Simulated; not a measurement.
## Ga2Cu: a changed input and its effect

System: Ga2Cu (P4/mmm, 3 atoms in the cell).
Method of run A: DFT r2SCAN, scalar-relativistic, plane waves, PAW, no spin polarisation.

The structure derives from an entry of the Crystallography Open Database. Text and figures count atoms from 1; the logs count them from 0 in places.

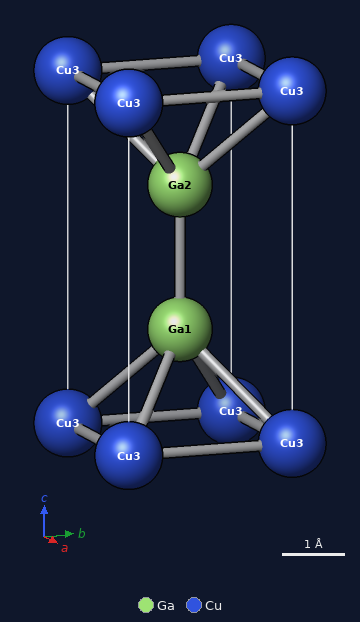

**Figure 1.** The structure (ball-and-stick view of the cell of the calculation, seen slightly off an axis; atoms are numbered from 1 in the order of the input). An atom can appear more than once, as a periodic image.

Input file, run A:
```yaml
crystal:
  lattice:
    - [2.83, 0.0, 0.0]
    - [0.0, 2.83, 0.0]
    - [0.0, 0.0, 5.839]
  atoms:
    - { symbol: Ga, position: [0.5, 0.5, 0.295] }
    - { symbol: Ga, position: [0.5, 0.5, 0.705] }
    - { symbol: Cu, position: [0.0, 0.0, 0.0] }
basis:
  ecutwfc: 500
kpoints:
  mp_grid: { grid: [14, 14, 8] }
hamiltonian:
  xc: r2scan
scf:
  occupations: { method: gaussian, width: 0.1 }
output:
  forces: true
  stress: true
  eigenvalues: true
  populations: true
```

Launched with:
```bash
dft run input.yaml --threads 1 --pin off --max-ram 2560MiB --backend cpu --events-out ev --progress --plain --runs-dir out
```

Hardware: 1 thread of Intel Xeon @ 2.50GHz (Skylake/Cascade Lake), 16 GiB of memory available, shared host.

Output, shortened to warnings, some set-up lines, iterations and results (run A):
```
Basis set: ecut = 500 eV, 1189 PW (Γ), exchange–correlation on 96×96×180 points (64 copies of the dense FFT grid, shifted against one another)
Symmetry: 16 space group operations
k-points: 180 of 1568
Initial density: superposition of atomic densities (neutral atoms: chi_scale 0, normalization atom), corrected by the library's trained network
[...]
SCF iter   1: F=—  HF=-14211.932715 eV  |F-HF|=—  |Δ(HF+E_count)|=         —  Δρ=2.36e-2  dr2=1.50e-1  dr2_τ=3.06e-3  ethr=1.77e-3  ⟨swp⟩=4.9  Hψ=17392  notcnv=0
SCF iter   2: F=—  HF=-14211.942642 eV  |F-HF|=—  |Δ(HF+E_count)|=   9.93e-3  Δρ=1.32e-2  dr2=4.34e-2  dr2_τ=9.97e-4  ethr=3.33e-4  ⟨swp⟩=2.5  Hψ=11089  notcnv=0  defer=72
SCF iter   3: F=—  HF=-14211.928035 eV  |F-HF|=—  |Δ(HF+E_count)|=   1.46e-2  Δρ=6.02e-3  dr2=1.15e-2  dr2_τ=6.13e-5  ethr=9.65e-5  ⟨swp⟩=2.0  Hψ=9574  notcnv=0  defer=72
SCF iter   4: F=—  HF=-14211.926368 eV  |F-HF|=—  |Δ(HF+E_count)|=   1.67e-3  Δρ=1.89e-3  dr2=9.99e-4  dr2_τ=1.23e-5  ethr=2.56e-5  ⟨swp⟩=1.1  Hψ=6162  notcnv=0  defer=72
SCF iter   5: F=—  HF=-14211.926177 eV  |F-HF|=—  |Δ(HF+E_count)|=   1.91e-4  Δρ=8.11e-4  dr2=1.47e-4  dr2_τ=1.05e-6  ethr=2.22e-6  ⟨swp⟩=2.0  Hψ=8018  notcnv=0  defer=72
SCF iter   6: F=—  HF=-14211.926306 eV  |F-HF|=—  |Δ(HF+E_count)|=   1.29e-4  Δρ=2.83e-4  dr2=2.86e-5  dr2_τ=2.34e-7  ethr=3.27e-7  ⟨swp⟩=2.0  Hψ=8817  notcnv=0  defer=72
SCF iter   7: F=—  HF=-14211.926307 eV  |F-HF|=—  |Δ(HF+E_count)|=   9.82e-7  Δρ=1.34e-4  dr2=1.06e-5  dr2_τ=2.09e-8  ethr=6.36e-8  ⟨swp⟩=2.3  Hψ=7048  notcnv=0  defer=72
SCF iter   8: F=—  HF=-14211.926307 eV  |F-HF|=—  |Δ(HF+E_count)|=   2.96e-7  Δρ=4.28e-5  dr2=1.93e-6  dr2_τ=9.50e-9  ethr=2.35e-8  ⟨swp⟩=1.1  Hψ=4809  notcnv=0  defer=72
SCF iter   9: F=—  HF=-14211.926307 eV  |F-HF|=—  |Δ(HF+E_count)|=   6.52e-8  Δρ=1.49e-5  dr2=2.45e-7  dr2_τ=6.16e-10  ethr=4.28e-9  ⟨swp⟩=1.9  Hψ=5157  notcnv=0  defer=72
SCF iter  10: F=-14211.926307 eV  HF=-14211.926307 eV  |F-HF|=4.19e-9  |Δ(HF+E_count)|=   1.40e-8  Δρ=3.21e-6  dr2=9.28e-9  dr2_τ=2.49e-11  ethr=2.22e-10  ⟨swp⟩=5.7  Hψ=18491 …
SCF 1 converged in 10 iterations: F = -14211.926307 eV  dr2 = 9.28e-9
SCF converged after 10 iterations
Free energy (F): -14211.926307 eV
Harris-Foulkes:  -14211.926307 eV  (|F-HF|=4.19e-9)
Internal energy: -14211.921317 eV  (E = F + TS)
E sigma→0 (E₀):  -14211.923812 eV
Entropy (-TS):   -0.004990 eV (-1.663 meV/atom)
Fermi energy:    12.172369 eV
--- Per-component energies (eV) ---
  E_band       = -505.295188
  E_kinetic    = 529.194898
  E_local      = -8579.728855  (includes V_loc(G=0)·N_el)
  E_nonlocal   = 1246.245150
  E_hartree    = 3931.629749
  E_xc         = -208.759836
  E_vxc        = -244.427590  (∫ρ·V_xc dr)
  E_paw        = -5682.527815  (= ΣΔE_a)
  E_vpaw       = -1335.371637  (= ΣTr[D̂ρ^β])
  E_aug_tail   = 0.000059  (compensation charges beyond the density's cutoff)
  E_vtau       = 15.539016  (kinetic-family band-sum trace: ∫τ·v_τ [+ j·A + Jᵃ·Aᵃ] dr)
  E_ewald      = -5446.367420
  E_core_change = -1.607248  (= ΣΔE_core)
  E_smearing   = -0.004990  (= −TS)
  E_closure    = -0.000000  (closes the sum)
  Σ components = -14211.926307   (vs F -14211.926307, Δ=0.00e0)
--- Forces (eV/Å), atoms counted from 1 ---
  atom   1  Ga     0.00000000     0.00000000    -1.04329461
  atom   2  Ga     0.00000000     0.00000000     1.04329461
  atom   3  Cu     0.00000000     0.00000000     0.00000000
  max |Σ_I F_I| component: 0.00e0 eV/Å
--- Stress (GPa, compression-positive) ---
       -3.908170       0.000000       0.000000
        0.000000      -3.908170       0.000000
        0.000000       0.000000      -0.812530
  P = ⅓ Tr σ = -2.8763 GPa (-28.763 kbar)
--- Löwdin populations: 3 sites ---
  site symbol       q [e]
     0     Ga     13.3203
     1     Ga     13.3203
     2     Cu     18.2275
  spilling = 0.002930 (of n_electrons = 45.000000)
```

Run B used a changed input.

The two runs side by side:

| quantity | run A | run B |
| --- | --- | --- |
| outcome | converged | converged |
| free energy per atom (eV) | −4737.3088 | −4737.2939 |
| energy per atom, smearing taken to zero (eV) | −4737.3079 | −4737.2924 |
| gap on the mesh (eV) | 0.00 | 0.00 |
| pressure (GPa) | −2.88 | −3.07 |
| largest force (eV/Å) | 1.043 | 0.985 |
| SCF iterations | 10 | 8 |
| irreducible k-points | 180 | 30 |
| plane waves at Γ | 1189 | 1189 |
| wall time (shared host) | 34 s | 9.8 s |

Which change of the input explains these differences?

The change (lines with − go, lines with + come):
```diff
-  mp_grid: { grid: [14, 14, 8] }
+  mp_grid: { grid: [6, 6, 4] }
-  populations: true
```

The free energy of run B is 14.8 meV per atom higher, which measures how much it depends on this numerical setting. The pressure goes from −2.88 to −3.07 GPa. The largest force goes from 1.043 to 0.985 eV/Å. The SCF takes 8 iterations against 10. The irreducible k-points go from 180 to 30. On the same kind of shared host run B took about 0.29 times as long.

Output, shortened to warnings, some set-up lines, iterations and results (run B):
```
Basis set: ecut = 500 eV, 1189 PW (Γ), exchange–correlation on 96×96×180 points (64 copies of the dense FFT grid, shifted against one another)
Symmetry: 16 space group operations
k-points: 30 of 144
Initial density: superposition of atomic densities (neutral atoms: chi_scale 0, normalization atom), corrected by the library's trained network
[...]
SCF iter   1: F=—  HF=-14211.892786 eV  |F-HF|=—  |Δ(HF+E_count)|=         —  Δρ=2.48e-2  dr2=1.61e-1  dr2_τ=2.97e-3  ethr=1.77e-3  ⟨swp⟩=5.0  Hψ=2910  notcnv=0
SCF iter   2: F=—  HF=-14211.982428 eV  |F-HF|=—  |Δ(HF+E_count)|=   8.96e-2  Δρ=4.16e-2  dr2=6.60e-1  dr2_τ=2.04e-3  ethr=3.57e-4  ⟨swp⟩=2.1  Hψ=1850  notcnv=0  defer=13  …
SCF iter   3: F=—  HF=-14211.885560 eV  |F-HF|=—  |Δ(HF+E_count)|=   9.69e-2  Δρ=1.14e-2  dr2=3.97e-2  dr2_τ=4.15e-4  ethr=3.57e-4  ⟨swp⟩=2.0  Hψ=1712  notcnv=0  defer=13
SCF iter   4: F=—  HF=-14211.881434 eV  |F-HF|=—  |Δ(HF+E_count)|=   4.13e-3  Δρ=2.56e-3  dr2=1.26e-3  dr2_τ=1.43e-5  ethr=8.83e-5  ⟨swp⟩=1.7  Hψ=1084  notcnv=0  defer=13
SCF iter   5: F=—  HF=-14211.881839 eV  |F-HF|=—  |Δ(HF+E_count)|=   4.05e-4  Δρ=5.77e-4  dr2=1.13e-4  dr2_τ=3.68e-6  ethr=2.80e-6  ⟨swp⟩=2.0  Hψ=1044  notcnv=0  defer=13
SCF iter   6: F=—  HF=-14211.881836 eV  |F-HF|=—  |Δ(HF+E_count)|=   3.48e-6  Δρ=2.36e-4  dr2=2.13e-5  dr2_τ=9.43e-8  ethr=2.51e-7  ⟨swp⟩=2.3  Hψ=1189  notcnv=0  defer=13
SCF iter   7: F=—  HF=-14211.881843 eV  |F-HF|=—  |Δ(HF+E_count)|=   7.33e-6  Δρ=5.60e-5  dr2=1.09e-6  dr2_τ=1.68e-8  ethr=4.73e-8  ⟨swp⟩=2.0  Hψ=1032  notcnv=0  defer=13
SCF iter   8: F=-14211.881844 eV  HF=-14211.881844 eV  |F-HF|=2.27e-8  |Δ(HF+E_count)|=   2.24e-7  Δρ=1.50e-5  dr2=6.85e-8  dr2_τ=5.57e-10  ethr=2.22e-10  ⟨swp⟩=5.2  Hψ=3513  …
SCF 1 converged in 8 iterations: F = -14211.881844 eV  dr2 = 6.85e-8
SCF converged after 8 iterations
Free energy (F): -14211.881844 eV
Harris-Foulkes:  -14211.881844 eV  (|F-HF|=2.27e-8)
Internal energy: -14211.872828 eV  (E = F + TS)
E sigma→0 (E₀):  -14211.877336 eV
Entropy (-TS):   -0.009015 eV (-3.005 meV/atom)
Fermi energy:    11.960350 eV
--- Per-component energies (eV) ---
  E_band       = -505.515614
  E_kinetic    = 529.120432
  E_local      = -8579.978368  (includes V_loc(G=0)·N_el)
  E_nonlocal   = 1246.877707
  E_hartree    = 3931.821693
  E_xc         = -208.608717
  E_vxc        = -244.220425  (∫ρ·V_xc dr)
  E_paw        = -5683.130967  (= ΣΔE_a)
  E_vpaw       = -1336.463211  (= ΣTr[D̂ρ^β])
  E_aug_tail   = 0.000059  (compensation charges beyond the density's cutoff)
  E_vtau       = 15.527838  (kinetic-family band-sum trace: ∫τ·v_τ [+ j·A + Jᵃ·Aᵃ] dr)
  E_ewald      = -5446.367420
  E_core_change = -1.607248  (= ΣΔE_core)
  E_smearing   = -0.009015  (= −TS)
  E_closure    = 0.000000  (closes the sum)
  Σ components = -14211.881844   (vs F -14211.881844, Δ=0.00e0)
--- Forces (eV/Å), atoms counted from 1 ---
  atom   1  Ga     0.00000000     0.00000000    -0.98456900
  atom   2  Ga     0.00000000     0.00000000     0.98456900
  atom   3  Cu    -0.00000000    -0.00000000     0.00000000
  max |Σ_I F_I| component: 8.87e-31 eV/Å
--- Stress (GPa, compression-positive) ---
       -4.216043       0.000000       0.000000
        0.000000      -4.216043       0.000000
        0.000000       0.000000      -0.791375
  P = ⅓ Tr σ = -3.0745 GPa (-30.745 kbar)
```
